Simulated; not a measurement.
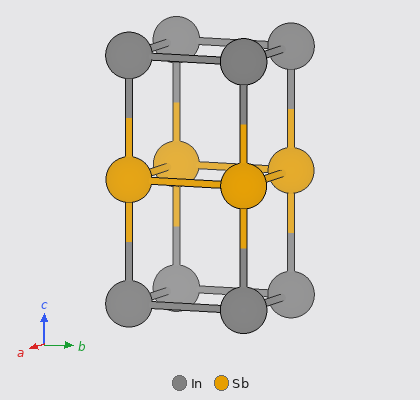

InSb, space group P4/mmm (No. 123), a = 3.077 Å, b = 3.077 Å, c = 6.215 Å, α = 90.00°, β = 90.00°, γ = 90.00°. Geometry: the structure of a calculation's input, shown in its standard cell. Forms under 0.4 % of the area are left out.

### Estimate the growth shape by the BFDH rule (face distance proportional to 1/d, absences counted).

The forms computed, by share of the surface:

```
 form  faces  d (Å)  share of area (%)
{001}      2  6.215               50.3
{100}      4  3.077               49.7
```

The crystal is plate-like. Widths along a, b and c stand as 1.00 : 1.00 : 0.49.

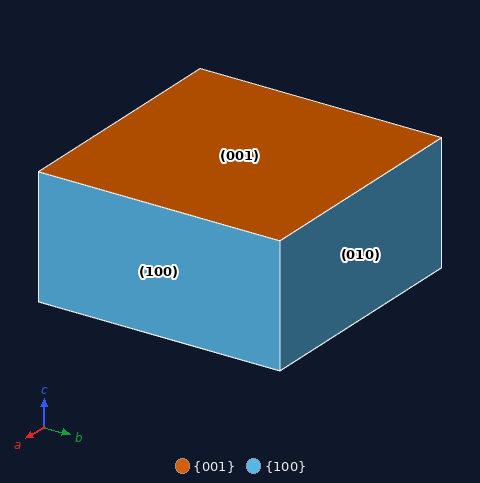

The computed shape, faces indexed. The rule is geometric and ignores bonding and growth conditions.

The PBEsol single point behind this (2 atoms in its input) needed 17 s of wall time on one thread (processor not recorded). The program was a development build.
